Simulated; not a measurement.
# Calculations on MoS2

## 1. Relaxation

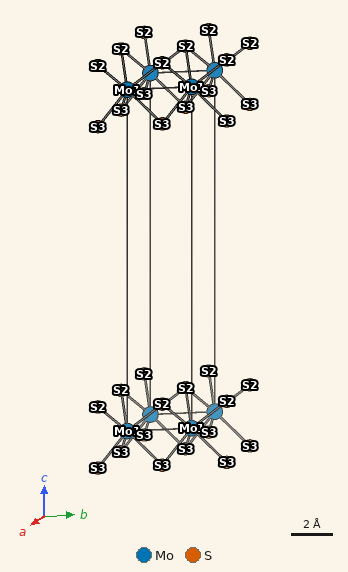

This is the input geometry for a relaxation of solid MoS2 (set up in P-6m2). Style: ball-and-stick. Shown: the cell of the calculation, slightly off an axis.

Theory: DFT PBE+D3(BJ), scalar-relativistic, plane waves, PAW.

Input file:
```yaml
crystal:
  lattice:
    - [3.1841260822, 0.0, 0.0]
    - [-1.5920630411, 2.757534076, 0.0]
    - [0.0, 0.0, 17.33459995]
  atoms:
    - { symbol: Mo, position: [0.0, 0.0, 0.0] }
    - { symbol: S, position: [0.33333333, 0.66666667, 0.08949298] }
    - { symbol: S, position: [0.33333333, 0.66666667, 0.91050702] }
basis:
  ecutwfc: 420
kpoints:
  mp_grid: { grid: [12, 12, 2] }
hamiltonian:
  xc: pbe
  dispersion: d3bj
scf:
  occupations: { method: gaussian, width: 0.02 }
output:
  forces: true
  stress: true
  eigenvalues: true
relax:
  adjacent_minimum: "off"
  f_tol: 0.005
  max_steps: 80
  cell: { stress_tol: 0.05 }
```

Run as
```bash
dft run input.yaml --threads 1 --pin off --max-ram 2560MiB --backend cpu --events-out ev --progress --plain --runs-dir out
```

Where does the relaxation end?

After 29 accepted moves (35 points after the start) the energy has fallen by 63.1 meV per atom. Largest force component: 0.12 eV/Å at the start, 0.00025 eV/Å at the end. Pressure: −0.40 GPa at the start and 0.04 GPa at the end. The line search rejected the trial steps at points 1, 7, 15, 16, 23 of the run, counted from 0. The SCF was repeated once at an unchanged geometry on a basis and grid sized afresh for the cell, which shifted the energy by 0.5 meV per atom at most. The largest moves relative to the cell, 0.97 Å, are those of S2 and S3. S3 goes along −c. Mo stays in place. The drawn cell changes as follows: a = b 3.184 → 3.148 Å (−1.1 %), c 17.335 → 6.685 Å (−61.4 %); the volume changes by −62.3 %. Among the contacts that change: Mo1–S2 2.405 → 2.400 Å. The space group stays P-6m2 (No. 187). The run took 93 s on 1 thread of AMD EPYC 9R45 96-Core Processor (Zen 5), on a shared host, peak memory 0.55 GiB.

Step by step:

| step | E − E(0), meV/atom | largest force component, eV/Å | pressure, GPa | volume, Å³/atom | note |
| --- | --- | --- | --- | --- | --- |
| 0 | 0.00 | 0.1158 | -0.40 | 50.735 |  |
| 1 | 0.13 | 0.2497 | 0.06 | 48.966 | rejected |
| 2 | -2.99 | 0.0010 | -0.06 | 49.859 |  |
| 3 | -3.03 | 0.0010 | 0.00 | 49.747 |  |
| 4 | -3.03 | 0.0001 | 0.00 | 49.730 |  |
| 5 | -3.19 | 0.0166 | -0.06 | 48.344 |  |
| 6 | -3.38 | 0.0329 | 0.03 | 46.740 |  |
| 7 | -3.14 | 0.1899 | 0.40 | 44.349 | rejected |
| 8 | -3.44 | 0.0290 | 0.07 | 46.308 |  |
| 9 | -3.57 | 0.0478 | 0.15 | 45.125 |  |
| 10 | -3.67 | 0.0822 | 0.22 | 44.043 |  |
| 11 | -3.80 | 0.0547 | 0.12 | 43.768 |  |
| 13 | -4.43 | 0.0551 | 0.07 | 40.569 |  |
| 14 | -4.99 | 0.0239 | 0.02 | 38.627 |  |
| 15 | -4.76 | 0.2535 | 0.61 | 36.191 | rejected |
| 17 | -5.17 | 0.0136 | -0.05 | 38.040 |  |
| 18 | -5.60 | 0.0102 | 0.03 | 36.801 |  |
| 19 | -6.09 | 0.1369 | 0.34 | 34.989 |  |
| 21 | -6.98 | 0.1302 | 0.16 | 33.471 |  |
| 22 | -9.33 | 0.0481 | -0.04 | 31.001 |  |
| 23 | -9.27 | 0.4619 | 1.43 | 28.443 | rejected |
| 24 | -10.31 | 0.0841 | -0.12 | 29.852 |  |
| 26 | -14.67 | 0.2065 | 0.28 | 27.279 |  |
| 27 | -18.91 | 0.3781 | 0.97 | 25.354 |  |
| 28 | -26.58 | 0.2026 | -0.34 | 24.080 |  |
| 30 | -44.83 | 0.0513 | 0.42 | 21.305 |  |
| 31 | -54.87 | 0.5310 | 1.86 | 20.011 |  |
| 32 | -61.97 | 0.3093 | 1.42 | 19.150 |  |
| 34 | -63.55 | 0.0003 | 0.04 | 19.129 |  |
| 35 | -63.06 | 0.0003 | 0.04 | 19.129 | same geometry, new basis |

After the run, drawn alike:

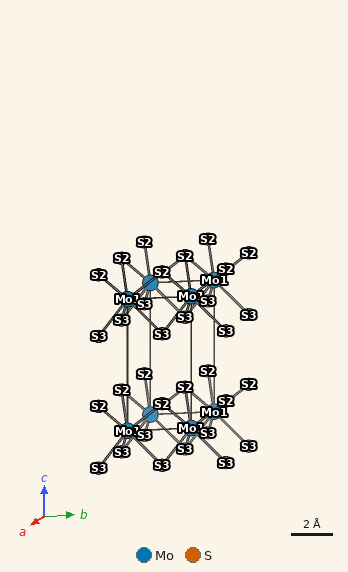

## 2. Relaxation

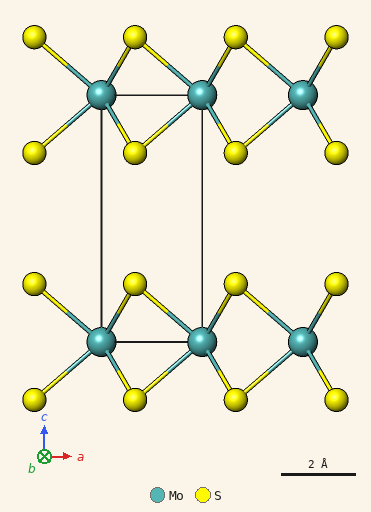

This is the input geometry for a relaxation of a crystal of MoS$_{2}$ (set up in P-6m2). A ball-and-stick model of the cell of the calculation, repeated 2 × 1 × 1 with one cell outlined, seen along the b axis.

Method: DFT PBE+D3(BJ), scalar-relativistic, plane waves, PAW.

Input file:
```yaml
crystal:
  lattice:
    - [3.1483971521, 0.0, 0.0]
    - [-1.5741985761, 2.726591915, 0.0]
    - [0.0, 0.0, 6.685047648]
  atoms:
    - { symbol: Mo, position: [0.0, 0.0, 0.0] }
    - { symbol: S, position: [0.3333333333, 0.6666666667, 0.2344789562] }
    - { symbol: S, position: [0.3333333333, 0.6666666667, 0.7655210438] }
basis:
  ecutwfc: 420
kpoints:
  mp_grid: { grid: [12, 12, 4] }
hamiltonian:
  xc: pbe
  dispersion: d3bj
scf:
  occupations: { method: gaussian, width: 0.02 }
output:
  forces: true
  stress: true
  eigenvalues: true
  write_density: true
  write_potential: true
  elf: true
  volumetric_format: npy
relax:
  adjacent_minimum: "off"
  f_tol: 0.005
  max_steps: 80
  cell: { stress_tol: 0.05 }
```

Run as
```bash
dft run input.yaml --threads 1 --pin off --max-ram 2560MiB --backend cpu --events-out ev --progress --plain --runs-dir out
```

### What does the optimiser find from here?

The largest moves relative to the cell, 0.008 Å, are those of S2 and S3. S3 goes along −c. Mo stays in place. The volume changes by −0.5 %, with a = b 3.148 → 3.150 Å (0.0 %), c 6.685 → 6.648 Å (−0.6 %). The space group stays P-6m2 (No. 187). Over 2 accepted moves (3 points after the start) the energy falls by 0.3 meV per cell of the calculation. The largest force component goes from 0.0059 to 0.0012 eV/Å. Pressure: −0.02 GPa at the start and −0.01 GPa at the end. The SCF was repeated once at an unchanged geometry on a basis and grid sized afresh for the cell, which shifted the energy by less than 0.05 meV per cell of the calculation at most.

## 3. Scan

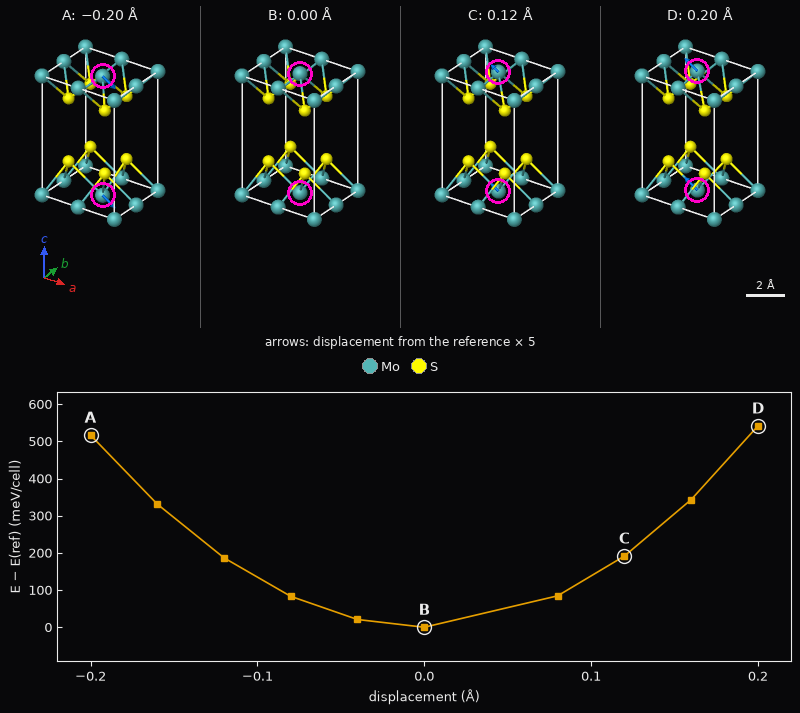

Solid MoS2 (P-6m2): a Mo atom (one in each cell of 12 atoms) is moved towards the nearest copy of atom 5 (S) at 2.400 Å, all else fixed. The lettered frames are marked on the plot. Style: ball-and-stick. Shown: the cell of the calculation, slightly off an axis. The ringed atoms are those of the scanned coordinate. Blue arrows: displacements from the reference.

These are results of an electronic-structure code, DFT PBE+D3(BJ), scalar-relativistic, plane waves, PAW, not measurements. Settings: plane-wave cutoff 420 eV; k-point mesh 6 × 6 × 4; occupations gaussian; smearing width 0.05 eV; no spin polarisation. Energies (free energies at the smearing named) are counted from the relaxed crystal.

Read off the main features of the energy profile.

Answer. The lowest computed point lies at the displacement 0.00 Å (0 meV/cell). The end points stand at 517 meV/cell (−0.20 Å) and 541 meV/cell (0.20 Å). A fit over the points gives a curvature at zero of about 26 eV/Å². The well is nearly symmetric. At the highest point the shortest interatomic distance is 2.20 Å, against 2.40 Å in the reference. The distortion takes the space group from P-6m2 to Cm.

## 4. Scan

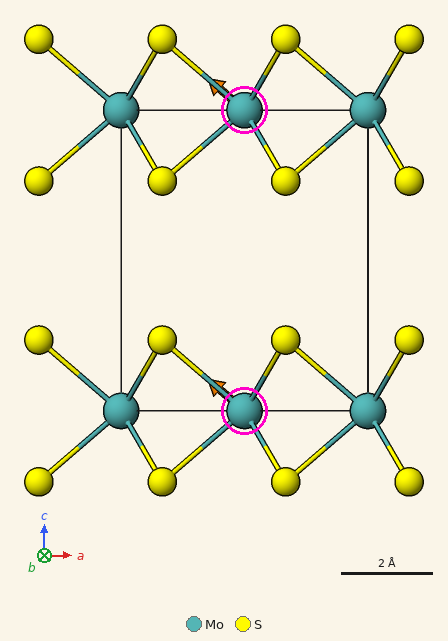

Solid MoS$_{2}$ (P-6m2): Mo1 (one in each cell of 12 atoms) is moved towards the nearest copy of atom 5 (S) at 2.400 Å, all else fixed. The picture shows the reference cell. The orange arrows give the direction of positive displacement. The ringed atoms are those of the scanned coordinate. A ball-and-stick model of the cell of the calculation, seen along the b axis.

The calculation used an electronic-structure code, DFT PBE+D3(BJ), scalar-relativistic, plane waves, PAW. Settings: plane-wave cutoff 420 eV; k-point mesh 6 × 6 × 4; occupations gaussian; smearing width 0.05 eV; no spin polarisation. Energies (free energies at the smearing named) are counted from the relaxed crystal.

```
CELL_PARAMETERS angstrom
6.29945 0.00000 0.00000
-3.14972 5.45548 0.00000
0.00000 0.00000 6.64754
ATOMIC_POSITIONS crystal
Mo 0.50000 0.50000 0.00000
Mo 0.50000 0.00000 0.00000
Mo 0.00000 0.50000 0.00000
Mo 0.00000 0.00000 0.00000
S 0.16667 0.33333 0.23567
S 0.16667 0.83333 0.23567
S 0.66667 0.33333 0.23567
S 0.66667 0.83333 0.23567
S 0.16667 0.33333 0.76433
S 0.16667 0.83333 0.76433
S 0.66667 0.33333 0.76433
S 0.66667 0.83333 0.76433
```

Question: Give the energy at each point (the displacement: −0.3000, −0.2250, −0.1500, −0.0750, 0.0000, 0.0750, 0.1500, 0.2250, 0.2625, 0.3000 Å).

Answer:
```tsv
displacement (Å)	energy change (meV/cell)
−0.3000	1158
−0.2250	653
−0.1500	291
−0.0750	73
0.0000	0
0.0750	74
0.1500	301
0.2250	690
0.2625	950
0.3000	1257
```

The lowest computed point lies at the displacement 0.00 Å (0 meV/cell). The end points stand at 1158 meV/cell (−0.30 Å) and 1257 meV/cell (0.30 Å). A fit over the points gives a curvature at zero of about 26 eV/Å². The well is nearly symmetric. At the highest point the shortest interatomic distance is 2.10 Å, against 2.40 Å in the reference. The distortion takes the space group from P-6m2 to Cm.

As a plot:

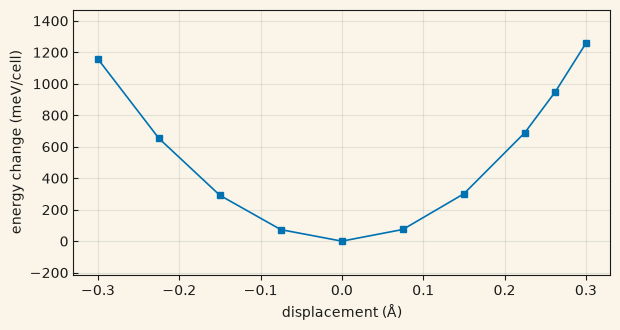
